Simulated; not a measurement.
# Fermi surface of ScCu2 (space group I4/mmm, No. 139)

Input file:

```yaml
crystal:
  lattice:
    - [-1.63793225, 1.63793225, 4.16291467]
    - [1.63793225, -1.63793225, 4.16291467]
    - [1.63793225, 1.63793225, -4.16291467]
  atoms:
    - { symbol: Sc, position: [0.0, 0.0, 0.0] }
    - { symbol: Cu, position: [0.67384456, 0.67384456, 0.0] }
    - { symbol: Cu, position: [0.32615544, 0.32615544, 0.0] }
basis:
  ecutwfc: 420
kpoints:
  mp_grid: { grid: [16, 16, 16] }
hamiltonian:
  xc: pbe
scf:
  occupations: { method: gaussian, width: 0.05 }
output:
  forces: true
  eigenvalues: true
  eigenstates:
    nscf_kmesh: { grid: [24, 24, 24] }
    top_band: c6
    de_dk: true
    localisation: true
  stress: true
checkpoint:
  write: ck
  compress: false
  write_wavefunctions: false
  write_every: 100000
```

Command:

```sh
dft run input.yaml --threads 1 --pin off --max-ram 3072MiB --backend cpu --events-out ev --progress --plain --runs-dir out
```

Level of theory: DFT PBE, scalar-relativistic, plane waves, PAW; levels and slopes on a dense k mesh at the converged density. No spin polarisation. The levels come from a k mesh of 24×24×24 points. Unrelaxed database geometry. The cell comes from a database of computed structures, not from a measurement.

### 1. The sheets

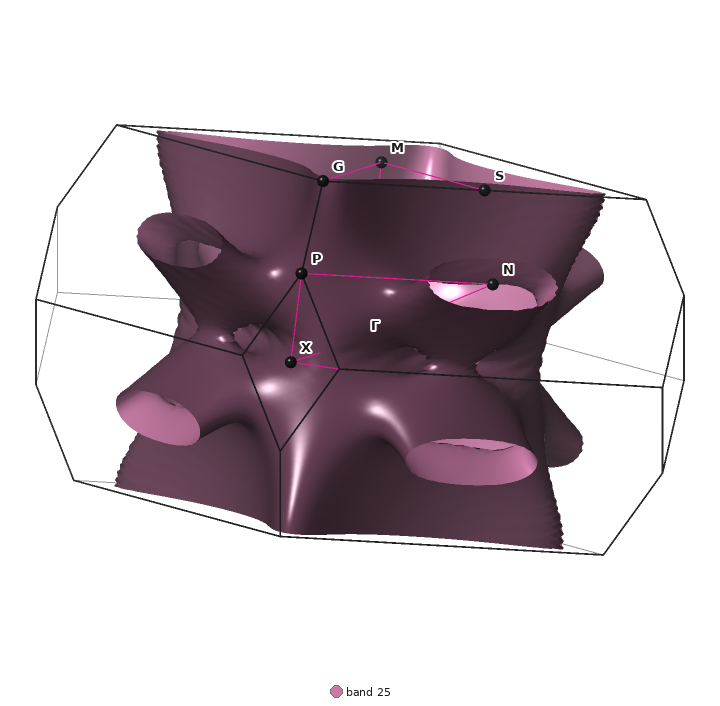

Computed Fermi surface of this crystal. One band crosses. The brighter face of a sheet looks towards empty states.

Describe the Fermi surface sheet by sheet.

Answer. One band crosses the Fermi level; this is a three-dimensional metal.

Band 25: a sheet that is open in all directions, neither an electron nor a hole pocket (the band is filled at X and P and empty at Γ, M and N).

### 2. Speeds

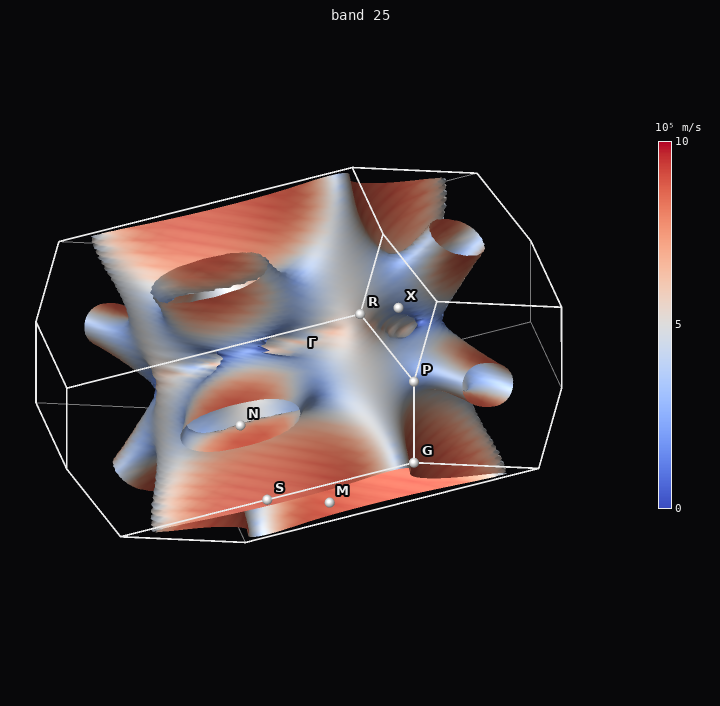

Fermi surface of this crystal, coloured by the Fermi speed.

Give the range and mean of the Fermi speed for each band.

Answer. Band 25: 2.7 to 8.7 × 10⁵ m/s over most of the sheet, 5.0 × 10⁵ m/s on average over states.

### 3. Cuts and bands

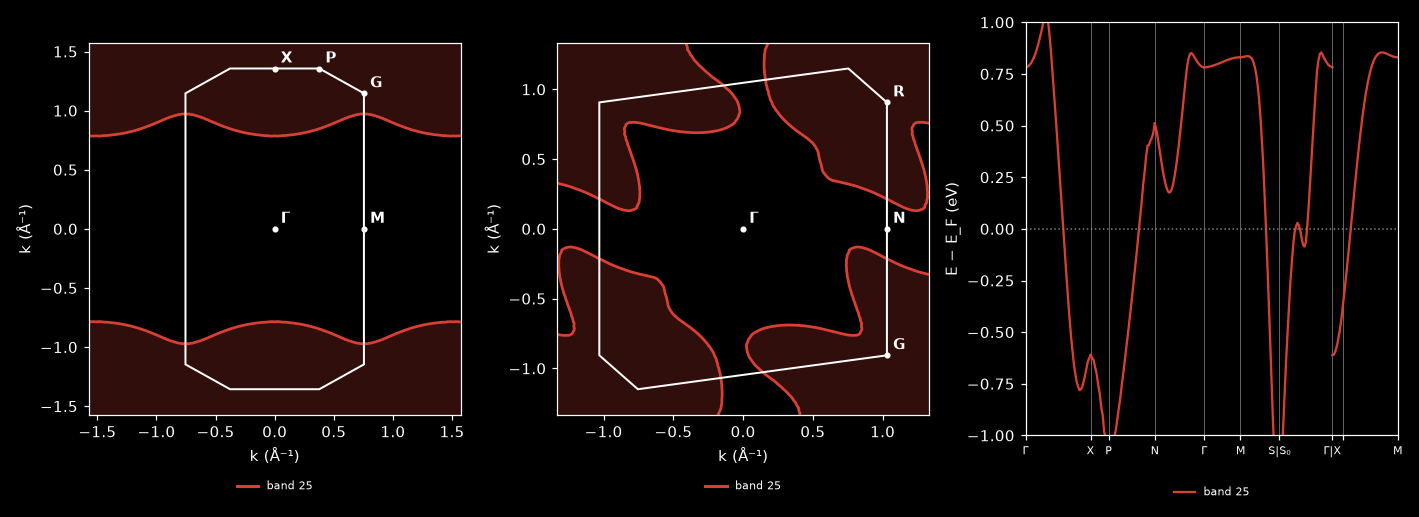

This crystal: cuts through the Fermi surface in the plane through Γ, M and X and the plane through Γ, N and R, filled states shaded, and the bands that cross the Fermi level.

Give each band's level at the labelled points, in eV from the Fermi level.

Answer.
| band | Γ | M | X | P | N |
| --- | --- | --- | --- | --- | --- |
| band 25 | +0.78 | +0.83 | −0.61 | below | +0.51 |

Negative values are filled states; "above" and "below" lie outside the plotted window.

### 4. Weight on the atoms

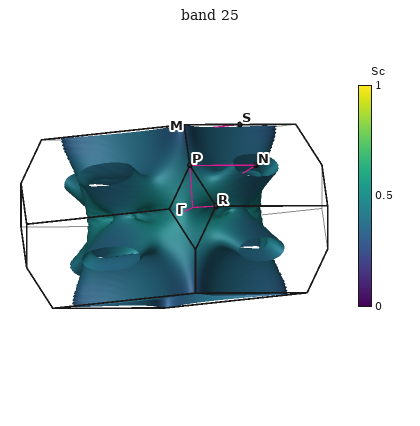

Fermi surface of this crystal, coloured by the weight of the states on Sc (Voronoi cells).

How much Sc character do the sheets have, and what else?

Answer. Band 25: Cu (58 %) and Sc (42 %).

The mesh is coarse (steps of 0.11 Å⁻¹). Necks and pockets thinner than about two mesh steps aren't resolved, so separate pockets may in truth be joined.

The run (self-consistency and the dense mesh) took 66 s on 1 thread of Arm Neoverse V2 (shared host), peak memory 0.87 GiB.
